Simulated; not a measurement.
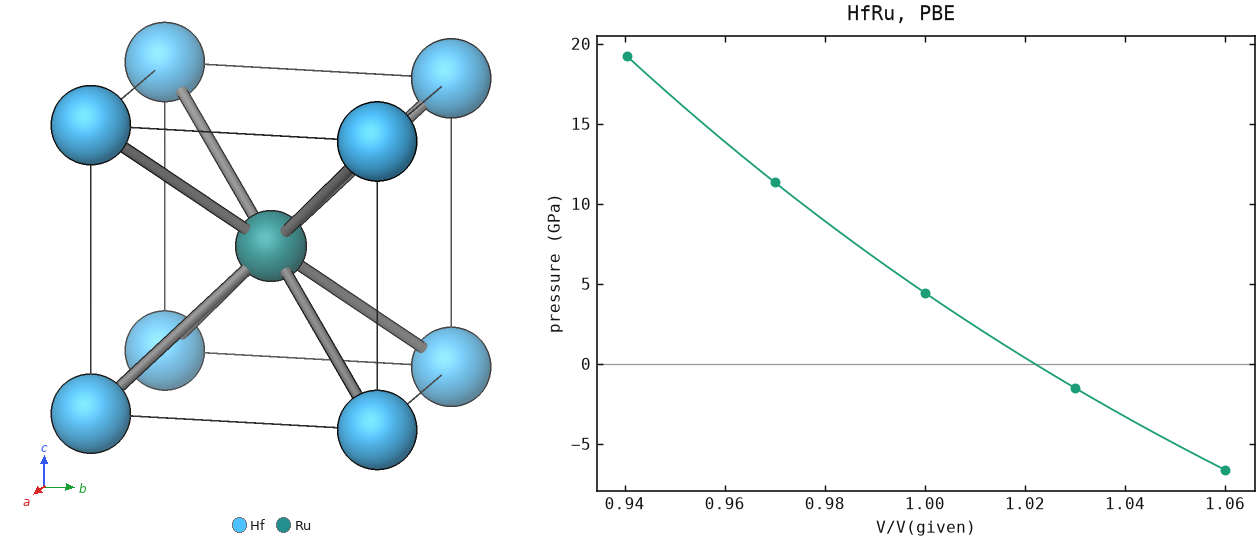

Plotted: pressure against V/V(given) for HfRu, space group Pm-3m (No. 221). The conventional cell is drawn beside the plot.

Cell as given: a = 3.225 Å, b = 3.225 Å, c = 3.225 Å, α = 90.00°, β = 90.00°, γ = 90.00°; 2 atoms.

Method: periodic Kohn-Sham DFT of a crystal at fixed atoms, scaled to the stated factor times the given cell; pressure positive in compression. Level: PBE.

- method: frozen-core PAW
- relativity: scalar
- k mesh: 11×11×11
- occupations: Fermi–Dirac
- smearing width: 0.08 eV
- wave cutoff: 420 eV
- PAW set: soft_2

V(given) is 16.77 Å³/atom.

What does the pressure do across the range?

It falls from 19.2 GPa at V/V(given) 0.941 to −6.6 GPa at 1.060, and changes sign near 1.022.

What does the calculation give for the volume at zero pressure from a fit of the pressures?

17.1 Å³/atom.

What does the calculation give for the bulk modulus from that fit?

196 GPa.

Keep in mind: no spin-orbit coupling on heavy atoms.

Cost: 5 timed runs behind this (inputs of 2 atoms) needed 5.2 to 16 s of wall time each (median 5.3 s), on one thread (processor not recorded). The program was a development build.
